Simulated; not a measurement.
Given this structure:

```yaml
crystal:
  lattice:
    - [7.24373, 0.00000, 0.00000]
    - [0.00000, 14.24772, 0.00000]
    - [0.00000, 0.00000, 7.01259]
  atoms:
    - { symbol: Ba, position: [0.79570, 0.86356, 0.50000] }
    - { symbol: Ba, position: [0.70430, 0.63644, 0.00000] }
    - { symbol: Ba, position: [0.20430, 0.86356, 0.00000] }
    - { symbol: Ba, position: [0.29570, 0.63644, 0.50000] }
    - { symbol: Zn, position: [0.50000, 0.00000, 0.25000] }
    - { symbol: Zn, position: [0.50000, 0.00000, 0.75000] }
    - { symbol: Sb, position: [0.79533, 0.61006, 0.50000] }
    - { symbol: Sb, position: [0.70467, 0.88994, 0.00000] }
    - { symbol: Sb, position: [0.20467, 0.61006, 0.00000] }
    - { symbol: Sb, position: [0.29533, 0.88994, 0.50000] }
    - { symbol: Ba, position: [0.29570, 0.36356, 0.00000] }
    - { symbol: Ba, position: [0.20430, 0.13644, 0.50000] }
    - { symbol: Ba, position: [0.70430, 0.36356, 0.50000] }
    - { symbol: Ba, position: [0.79570, 0.13644, 0.00000] }
    - { symbol: Zn, position: [0.00000, 0.50000, 0.75000] }
    - { symbol: Zn, position: [0.00000, 0.50000, 0.25000] }
    - { symbol: Sb, position: [0.29533, 0.11006, 0.00000] }
    - { symbol: Sb, position: [0.20467, 0.38994, 0.50000] }
    - { symbol: Sb, position: [0.70467, 0.11006, 0.50000] }
    - { symbol: Sb, position: [0.79533, 0.38994, 0.00000] }
```

> Summarise the structure in words.

The solid is Ba2ZnSb2. Space group: Ibam (No. 72). Lattice: body-centred orthorhombic. It has 20 atoms to the cell (8 Ba, 4 Zn, 8 Sb). Ba is linked to six Sb and two Zn (3.57 to 3.64 Å to Sb, 3.38 Å to Zn). About every Zn there are four Ba and four Sb in a distorted cubic arrangement (3.38 Å to Ba, 2.78 Å to Sb). About every Sb there are six Ba and two Zn (3.57 to 3.64 Å to Ba, 2.78 Å to Zn). With all bonds counted the structure is a three-dimensional framework. Leaving out the bonds to Ba, what remains is ZnSb2 chains along [001].

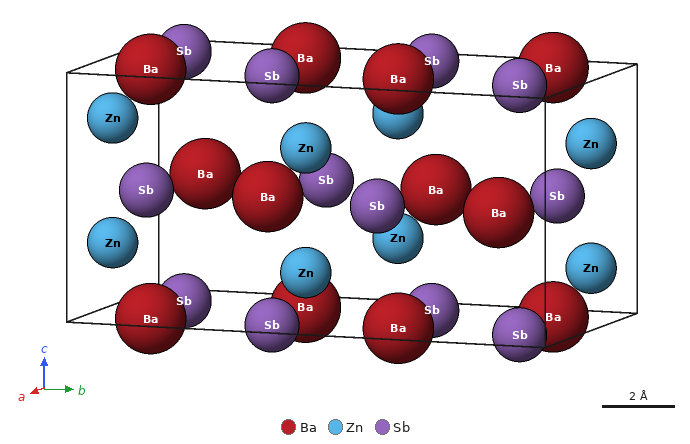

Figure: spheres-only view slightly off an axis. The frame is the conventional unit cell; atoms at its boundary are shown with their periodic copies. Colours: barium red, zinc blue, antimony purple.

Its origin is a measured structure from the Crystallography Open Database. Earlier steps of the study may have refined or changed the cell and positions. A calculation with the program used it as input.

Cost: the run behind this (10 atoms in its input) needed 19 s of wall time on one NVIDIA H100 GPU, with 2 threads of AMD EPYC 7R13 (Zen 3). The host was shared, so the time is rough. The program was a development build.
